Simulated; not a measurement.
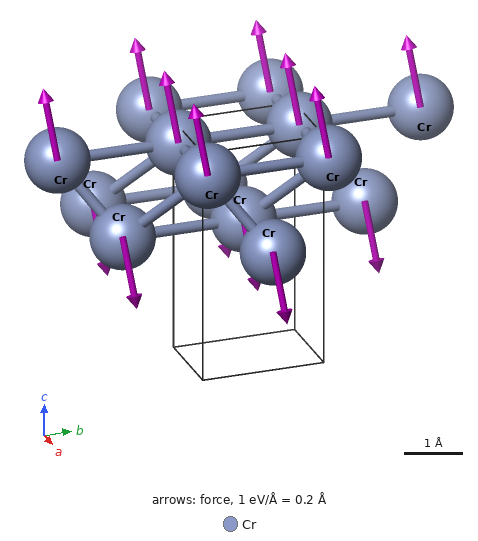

Starting geometry of solid Cr (set up in P-1) with the computed forces as purple arrows. The picture is a ball-and-stick view of the cell of the calculation, seen slightly off an axis.

The run lets the atoms move in a fixed cell, from this start: strain = -0.01; all atoms moved at random, sigma 0.4 A a component. The cell is held at a strain of −1.0 % (one member of a series).

Computed with Kohn-Sham DFT of a periodic cell, PBE, built-in PAW.

Input file:
```yaml
crystal:
  lattice:
    - [-1.44195, 1.44195, 1.4275305]
    - [1.44195, -1.44195, 1.4275305]
    - [2.8839, 2.8839, 0.0]
  atoms:
    - { symbol: Cr, position: [0.14125117, 0.00689661, 0.92201673], spin: 3.0 }
    - { symbol: Cr, position: [0.35874883, 0.49310339, 0.57798327], spin: 3.0 }
hamiltonian:
  xc: pbe
  pseudopotentials: { kind: paw }
magnetization:
  spin_polarized: true
kpoints:
  mp_grid: { grid: [8, 8, 5] }
scf:
  occupations: { method: fermi_dirac, width: 0.05 }
output:
  forces: true
  stress: true
  eigenvalues: true
relax:
  f_tol: 0.01
  max_steps: 40
```

Launched with:
```bash
dft run input.yaml --threads 2 --pin off --max-ram 5632MiB --backend cpu --events-out ev --progress --plain --runs-dir out
```

Question: Is this structure relaxed? If not, where do the atoms go?

Answer: It isn't relaxed: the largest force vector, on Cr atoms, is 6.54 eV/Å. The final displacements follow the starting forces only in part (cosine between the two patterns 0.73). The largest moves, 0.47 Å, are those of Cr atoms. The lattice vectors keep their values. Among the contacts that change: Cr–Cr 3.299 → 2.489 Å, Cr–Cr 2.091 → 2.884 Å, Cr–Cr 1.811 → 2.489 Å, Cr–Cr 2.910 → 2.489 Å. New near contacts form: Cr–Cr (3.30 → 2.49 Å). Bond angles that change, for instance: Cr–Cr–Cr 129.3° → 109.2°, Cr–Cr–Cr 55.5° → 70.8°, Cr–Cr–Cr 124.5° → 109.2°. The space group (tolerance 0.01 Å) goes from P-1 (No. 2) to I4/mmm (No. 139). The energy falls by 1324 meV per atom in 5 accepted moves (6 points after the start). Largest force component: 4.7 eV/Å at the start, 0.00072 eV/Å at the end. 1 step only repeated the SCF at the same geometry. The program noted that the starting moments weren't kept.

The PBE relaxation behind this (2 atoms in its input) took 76 s of wall time on 2 threads of Intel Xeon at 2.7 GHz, with a peak memory of 0.45 GiB. The host was shared with other jobs. The program was a development build.
